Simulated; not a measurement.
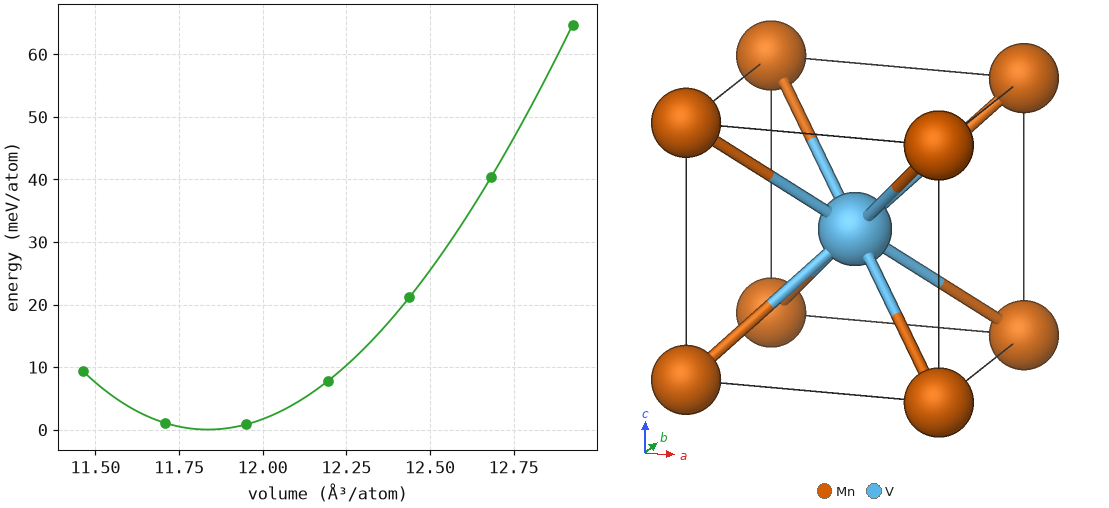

Caption: Energy against volume for MnV, space group Pm-3m (No. 221). The conventional cell is drawn beside the plot.

A third-order Birch–Murnaghan fit gives V0 = 11.84 Å³/atom, B0 = 241 GPa and B′ = 4.2. The energy is 9.32 meV/atom at volume 11.46 Å³/atom and 64.73 meV/atom at 12.93 Å³/atom; the lowest computed point is at volume 11.95 Å³/atom (0.83 meV/atom).

Computed with an electronic-structure code: plane-wave DFT, collinear spins; energies at scaled volumes of the given cell, shape and fractions fixed, counted from the fit's minimum, third-order Birch-Murnaghan fit. Level: PBE, collinear spin.

- k mesh: 9×9×9
- occupations: Fermi–Dirac
- smearing width: 0.05 eV
- potentials: built-in PAW
- wave cutoff: 420 eV
- density cutoff: 1680 eV

Cell as given: a = 2.900 Å, b = 2.900 Å, c = 2.900 Å, α = 90.00°, β = 90.00°, γ = 90.00°; 2 atoms.

Time and hardware: the PBE equation of state behind this (2 atoms in its input) took 21 s of wall time on 2 threads of Arm Neoverse V1. The host was shared, and the program was a development build.
